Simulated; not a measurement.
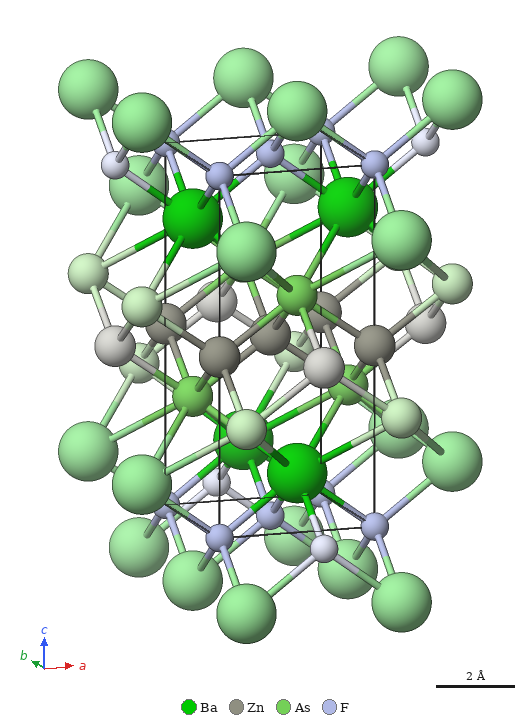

A ball-and-stick rendering, viewed slightly off an axis. The edges of the conventional unit cell are marked. Periodic images bonded to atoms of the box are shown as well, in fainter colours.

BaZnAsF, space group P4/nmm (No. 129), a = 4.235 Å, b = 4.235 Å, c = 9.557 Å, α = 90.00°, β = 90.00°, γ = 90.00°. The starting point was a structure listed in the Materials Project. Earlier steps of the study, as a rule a relaxation of our own, may have changed the cell and positions, so they can lie some per cent off the listed ones. The program was used for an electronic-structure calculation on it.

This one geometry was computed with an electronic-structure code (DFT, plane waves, PAW) at five levels of theory: PBE with spin-orbit coupling, r2SCAN, PBE, PBE0 and HSE06. It was relaxed beforehand with r2SCAN.

Which level gives the highest pressure at this volume, and what does that say about its equilibrium volume?

Answer. Highest: PBE with spin-orbit coupling (1.5 GPa) and PBE (1.5 GPa), which points to the largest equilibrium volume. Lowest, with the smallest volume: r2SCAN (0.0 GPa). Levels within 0.5 GPa of each other can't be told apart.

How does the band gap change with the level of theory?

Answer. PBE with spin-orbit coupling: a gap of 0.16 eV, direct; PBE: a gap of 0.26 eV, direct; r2SCAN: a gap of 0.59 eV, direct; HSE06: a gap of 1.02 eV, direct; PBE0: a gap of 1.67 eV, direct.

Collect the results in a table.

Answer.
| level | cutoff (eV) | k-mesh of the run's cell | gap (eV) | pressure (GPa) |
| --- | --- | --- | --- | --- |
| PBE with spin-orbit coupling | 420 | 6×6×4 | 0.16 | 1.5 |
| r2SCAN | 500 | 6×6×4 | 0.59 | 0.0 |
| PBE | 420 | 6×6×4 | 0.26 | 1.5 |
| PBE0 | 420 | 4×4×2 | 1.67 | 0.5 |
| HSE06 | 420 | 4×4×2 | 1.02 | 0.7 |

Gaps are taken on the k-mesh, the band path or extra points of each run.

Timing: 5 timed runs behind this (inputs of 8 atoms) took 13 s to 2.1 min of wall time each (median 87 s), on 4 threads of Arm Neoverse V1. Of these: PBE band structure, 13 s; r2SCAN single point, 16 s; HSE06 single point, 2 min; PBE0 single point, 2.1 min. Launch command: `dft run input.yaml --threads 4 --pin off --max-ram 5529MiB --backend cpu --events-out ev --progress --plain --runs-dir out`. The times give a sense of scale, and aren't a controlled comparison. The hosts were shared, so the times are rough. The program was a development build.
